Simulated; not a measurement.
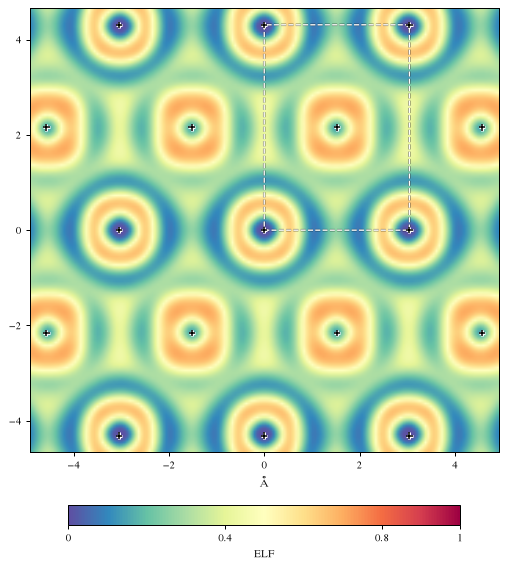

The ELF on a plane through atoms (crosses mark nuclei in the plane).

Level of theory: DFT PBEsol, scalar-relativistic, plane waves, PAW.

Candidates:
A. RbMnF3, a = 4.22 Å, b = 4.22 Å, c = 4.22 Å, α = 90.00°, β = 90.00°, γ = 90.00°. Space group Pm-3m; a cell that goes back to a database of computed crystals (as listed there, or changed since), not necessarily the ambient phase; spin-polarised.
B. TiRu, a = 3.05 Å, b = 3.05 Å, c = 3.05 Å, α = 90.00°, β = 90.01°, γ = 90.00°. Space group Pm-3m; changed on purpose from its base cell (all Ti atoms moved 0.04 A in one direction; relaxed back); computed without spin polarisation.
C. Ge, a = 5.68 Å, b = 5.68 Å, c = 5.68 Å, α = 90.00°, β = 90.00°, γ = 90.00°. Space group Fd-3m.

Question: Which candidate gave the map?

Answer: Candidate B: TiRu on the (11̄0) plane of the conventional cell, which holds Ti and Ru. Ti–Ru (2.64 Å): the ELF is about 0.30 at the midpoint; no localised pair shows between them.

Timing: 3 timed runs behind this (PBEsol cell relaxation; inputs of 2 to 5 atoms) needed 9 to 33 s of wall time each, on 1 to 4 threads of various AMD EPYC and Intel Xeon processors. The hosts were shared, so the times are rough. The program was a development build.
